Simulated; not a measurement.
## Run report: Al, single-point calculation

System: Al (slab, 8 atoms in the cell).
Method: DFT PBE, scalar-relativistic, plane waves, PAW, PAW set soft_1, no spin polarisation.

The structure derives from a Materials Project entry. Figures and captions count atoms from 1; the log counts them from 0 in places.

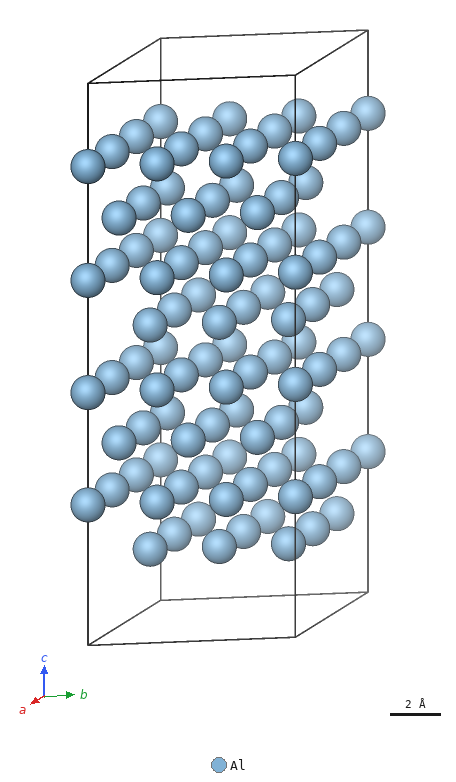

**Figure 1.** The structure (spheres-only view of the 3 × 3 repeat of the cell, with the vacuum cut short, seen slightly off an axis). An atom can appear more than once, as a periodic image.

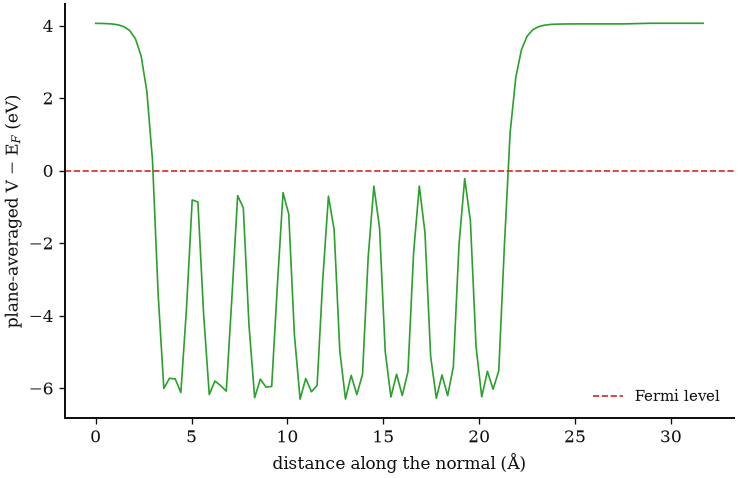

**Figure 2.** Plane average of the electrostatic potential energy of an electron across the cell, from the Fermi level. The vacuum level lies 4.05 eV above the Fermi level.

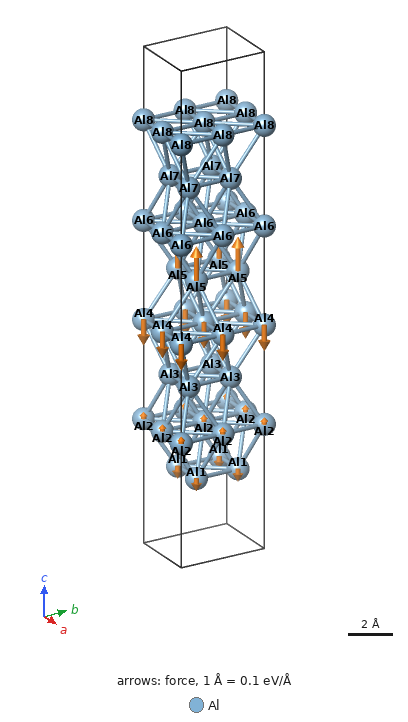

**Figure 3.** Forces on the atoms as orange arrows (ball-and-stick view of the 2 × 2 repeat of the cell, with the vacuum cut short, seen slightly off an axis; atoms are numbered from 1 in the order of the input); the smallest are left out. The largest act on Al5 (0.16 eV/Å); Al4 (0.12 eV/Å); Al1 (0.06 eV/Å). The geometry is not a stationary point of this energy.

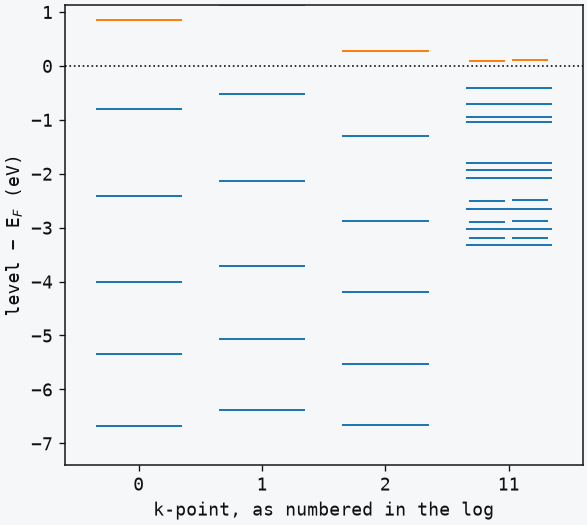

**Figure 4.** Kohn–Sham levels near the Fermi level (dotted) at the few k-points that the log prints; levels within 0.02 eV of each other stand side by side. The system is metallic on the full mesh.

These pictures come from the run below.

## Input file
```yaml
crystal:
  lattice:
    - [2.8535431553, 0.0, 0.0]
    - [-1.4267715777, 2.4712408633, 0.0]
    - [0.0, 0.0, 31.9749292464]
  atoms:
    - { symbol: Al, position: [0.3333333333, 0.6666666667, 0.1250980094] }
    - { symbol: Al, position: [0.0, 0.0, 0.1984481215] }
    - { symbol: Al, position: [0.6666666667, 0.3333333333, 0.2717982335] }
    - { symbol: Al, position: [0.0, 0.0, 0.3451483456] }
    - { symbol: Al, position: [0.3333333333, 0.6666666667, 0.417922392] }
    - { symbol: Al, position: [0.0, 0.0, 0.4916598235] }
    - { symbol: Al, position: [0.6666666667, 0.3333333333, 0.5654146328] }
    - { symbol: Al, position: [0.0, 0.0, 0.6403432229] }
basis:
  ecutwfc: 420
kpoints:
  mp_grid: { grid: [9, 9, 1] }
hamiltonian:
  xc: pbe
  pseudopotentials: { kind: paw, paw: { folder: soft_1 } }
scf:
  occupations: { method: gaussian, width: 0.1 }
output:
  forces: true
  eigenvalues: true
efield:
  axis: 3
  dipole_correction: true
  ramp_width: 0.04
```

Command:
```bash
dft run input.yaml --threads 1 --pin off --max-ram 3072MiB --backend cpu --events-out ev --progress --plain --runs-dir out
```

## Log
```
Engine: dft, aarch64-unknown-linux-gnu
Pseudopotentials: kind: paw
Pseudopotential: Al, paw, valence charge 3, recommended cutoff 420 eV (normal), [file]
Functional definition: PBE
  parameter kappa = 0.804
  parameter beta = 0.06672455060314922
  exchange = pbe_x(kappa = kappa, mu = beta*pi^2/3)
  correlation = pbe_c(beta = beta)
Crystal: 8 atoms, lattice volume = 225.481 Å³
Basis set: ecut = 420 eV, 4451 PW (Γ), exchange–correlation on 40×40×432 points (8 copies of the dense FFT grid, shifted against one another)
Bands: 20, of which v1, the nominal top of the filled ones, is band 12 counted from 1 (11 counted from 0)
Symmetry: 6 space group operations
Space group: P3m1 (ITA 156), of the structure as read, at distance tolerance 6.1e-5 Å
k-points: 12 of 81 (time reversal used)
Non-local potential: Al, projectors of the file, l = 0: 2, l = 1: 2, l = 2: 1
PAW form: soft (Blöchl's): semilocal exchange-correlation on the pseudo side does not see the compensation charge
PAW one-centre angular grid: Al, 110 points (default); XC on 64 Gauss nodes
Initial density: superposition of atomic densities (neutral atoms: chi_scale 0, normalization atom)
Initial wavefunctions: pseudopotential atomic-orbital guess
Functional: x = pbe(κ = 0.804, μ = 0.2195149727645171), c = pbe(β = 0.06672455060314922)
SCF iter   1: F=—  HF=-4299.961484 eV  |F-HF|=—  |Δ(HF+E_count)|=         —  Δρ=1.95e-2  dr2=1.10e1  ethr=3.10e-3  p=0.000 e·Å  D=1.10e-8 V/Å  ΔV_dip=-0.00 eV  dr2_dipole=5.27e-2  V_vac-E_F(+/−)=6.78/6.78 eV  ⟨swp⟩=9.8  Hψ=1789  notcnv=0  defer=1
efield: sawtooth ramp at fractional position 0.8627 (placed from the atoms, in the widest stretch of the axis that holds none; the zero of the levels goes with the place), width 0.0400; the density the first Hamiltonian is built on has a dipole p = 0.000 e·Å; the dipole correction subtracts the counter field D = 1.10e-8 V/Å, which shifts the + side's vacuum level by -0.00 eV against the − side's; the planar-averaged density in the ramp window peaks in size at 2.2e-8 e/Å³
preconditioner: auto → LDOS  [metal: Δε(μ)=0.049 eV  Ē_g=7.039 eV  σ=0.100 eV  W_gap=0.27  n_scr=18 (ndim 8)  ℏωp=12.1 eV  f_vac=0.325  D(μ)=5.21/eV (n_scr^D=20)  β→1.0]
SCF iter   2: F=—  HF=-4299.190662 eV  |F-HF|=—  |Δ(HF+E_count)|=   7.71e-1  Δρ=6.98e-3  dr2=4.04e-1  ethr=3.10e-3  p=0.002 e·Å  D=1.54e-3 V/Å  ΔV_dip=-0.05 eV  dr2_dipole=3.22e-2  V_vac-E_F(+/−)=3.59/3.64 eV  ⟨swp⟩=3.9  Hψ=609  notcnv=0  defer=26
SCF iter   3: F=—  HF=-4299.178566 eV  |F-HF|=—  |Δ(HF+E_count)|=   1.21e-2  Δρ=1.90e-3  dr2=5.56e-2  ethr=1.68e-3  p=0.001 e·Å  D=9.79e-4 V/Å  ΔV_dip=-0.03 eV  dr2_dipole=3.11e-4  V_vac-E_F(+/−)=4.17/4.21 eV  ⟨swp⟩=3.2  Hψ=402  notcnv=0  defer=26
SCF iter   4: F=—  HF=-4299.174965 eV  |F-HF|=—  |Δ(HF+E_count)|=   3.60e-3  Δρ=3.81e-4  dr2=7.55e-4  ethr=2.32e-4  p=0.001 e·Å  D=6.31e-4 V/Å  ΔV_dip=-0.02 eV  dr2_dipole=8.16e-5  V_vac-E_F(+/−)=4.05/4.07 eV  ⟨swp⟩=2.8  Hψ=379  notcnv=0  defer=26
SCF iter   5: F=—  HF=-4299.175076 eV  |F-HF|=—  |Δ(HF+E_count)|=   1.12e-4  Δρ=1.21e-4  dr2=9.94e-5  ethr=3.15e-6  p=0.001 e·Å  D=5.23e-4 V/Å  ΔV_dip=-0.02 eV  dr2_dipole=1.29e-5  V_vac-E_F(+/−)=4.05/4.07 eV  ⟨swp⟩=2.2  Hψ=376  notcnv=0  defer=26
SCF iter   6: F=—  HF=-4299.175124 eV  |F-HF|=—  |Δ(HF+E_count)|=   4.73e-5  Δρ=2.58e-5  dr2=1.27e-5  ethr=4.14e-7  p=0.001 e·Å  D=4.50e-4 V/Å  ΔV_dip=-0.01 eV  dr2_dipole=9.37e-8  V_vac-E_F(+/−)=4.05/4.06 eV  ⟨swp⟩=2.2  Hψ=344  notcnv=0  defer=26
SCF iter   7: F=—  HF=-4299.175123 eV  |F-HF|=—  |Δ(HF+E_count)|=   9.28e-8  Δρ=8.40e-6  dr2=1.76e-6  ethr=5.27e-8  p=0.001 e·Å  D=4.44e-4 V/Å  ΔV_dip=-0.01 eV  dr2_dipole=1.36e-8  V_vac-E_F(+/−)=4.05/4.06 eV  ⟨swp⟩=2.0  Hψ=302  notcnv=0  defer=26
SCF iter   8: F=-4299.175124 eV  HF=-4299.175124 eV  |F-HF|=1.28e-8  |Δ(HF+E_count)|=   5.52e-8  Δρ=2.90e-6  dr2=6.78e-8  ethr=4.17e-10  p=0.001 e·Å  D=4.44e-4 V/Å  ΔV_dip=-0.01 eV  dr2_dipole=4.45e-9  V_vac-E_F(+/−)=4.05/4.06 eV  ⟨swp⟩=15.9  Hψ=1808  notcnv=0
SCF 1 converged in 8 iterations: F = -4299.175124 eV  dr2 = 6.78e-8
  greatest PAW one-centre occupation: 0.465 electrons in one spin orbital (limit 2), on the Al atom at site 7 (counted from 0), in its partial waves of l = 0
SCF converged after 8 iterations
Free energy (F): -4299.175124 eV
Harris-Foulkes:  -4299.175124 eV  (|F-HF|=1.28e-8)
Internal energy: -4299.152037 eV  (E = F + TS)
E sigma→0 (E₀):  -4299.163580 eV
Entropy (-TS):   -0.023087 eV (-2.886 meV/atom)
Fermi energy:    3.034918 eV
Dipole field:    D = 0.000528 V/Å  (p = 0.000658 e·Å, saw-weighted, corrected)
Work function:   Φ+ = 4.0454 eV   Φ− = 4.0623 eV
Levels:          The Fermi level and band energies are counted from a zero that moves with the ramp; work functions are not
--- Per-component energies (eV) ---
  E_band       = -30.934560
  E_kinetic    = 175.851341
  E_local      = -6633.897338  (includes V_loc(G=0)·N_el)
  E_nonlocal   = 80.114879
  E_hartree    = 3302.394229
  E_xc         = -298.995526
  E_vxc        = -229.983654  (∫ρ·V_xc dr)
  E_paw        = -3755.035400  (= ΣΔE_a)
  E_vpaw       = -27.809673  (= ΣTr[D̂ρ^β])
  E_aug_tail   = -0.000016  (compensation charges beyond the density's cutoff)
  E_efield     = 0.000000  (sawtooth field / dipole correction)
  E_vefield    = 0.000301  (∫n·V_field dr)
  E_ewald      = 2830.415793
  E_smearing   = -0.023087  (= −TS)
  E_closure    = -0.000000  (closes the sum)
  Σ components = -4299.175124   (vs F -4299.175124, Δ=0.00e0)
--- Forces (eV/Å), atoms counted from 1 ---
  atom   1  Al     0.00000000     0.00000000    -0.06070930
  atom   2  Al     0.00000000    -0.00000000     0.03333847
  atom   3  Al    -0.00000000    -0.00000000     0.00425540
  atom   4  Al     0.00000000     0.00000000    -0.12467667
  atom   5  Al     0.00000000     0.00000000     0.16220203
  atom   6  Al    -0.00000000    -0.00000000    -0.01851818
  atom   7  Al    -0.00000000    -0.00000000     0.02710051
  atom   8  Al     0.00000000     0.00000000    -0.02301811
  max |Σ_I F_I| component: 2.58e-5 eV/Å
--- Band table (eV; the first three rows and the last of 12) ---
  k-point 0: bands = ["-8.0276", "-7.7007", "-7.2490", "-6.5736", "-5.7814", "-4.7853", "-3.6476", "-2.3144", "-0.9653", "0.6204", "2.2346", "3.8857", "5.4020", "6.5206", "6.9283", "8.0549", "8.0852", "9.9464", "9.9781", "12.2210"]
  k-point 1: bands = ["-7.7291", "-7.4027", "-6.9518", "-6.2776", "-5.4868", "-4.4922", "-3.3560", "-2.0224", "-0.6855", "0.9005", "2.5109", "4.1572", "5.6724", "6.7997", "7.2192", "8.3126", "8.3605", "10.0387", "10.0654", "10.3090"]
  k-point 2: bands = ["-6.8377", "-6.5127", "-6.0643", "-5.3934", "-4.6068", "-3.6172", "-2.4866", "-1.1551", "0.1513", "1.7285", "3.3121", "4.8898", "5.9519", "6.4104", "6.5342", "6.8506", "7.4217", "7.7085", "8.0955", "8.2269"]
  k-point 11: bands = ["-0.2930", "-0.1541", "-0.1511", "0.0049", "0.1454", "0.1538", "0.3759", "0.5370", "0.5514", "0.9533", "1.1054", "1.2422", "1.9980", "2.0803", "2.3263", "2.6335", "3.1339", "3.1420", "4.1987", "4.2126"]
```

## Key numbers

```tsv
quantity	value
outcome	converged
electrons treated	24
free energy	−4299.1751 eV
work function, top face	4.05 eV
work function, bottom face	4.06 eV
Fermi energy	3.035 eV
gap on the k-point mesh	none (metallic)
work function (upper face)	4.05 eV
largest force (length of the vector)	0.162 eV/Å
hardware	1 thread of Arm Neoverse V2, 24 GiB of memory available, shared host
wall time	4.5 s
peak memory	0.34 GiB
```
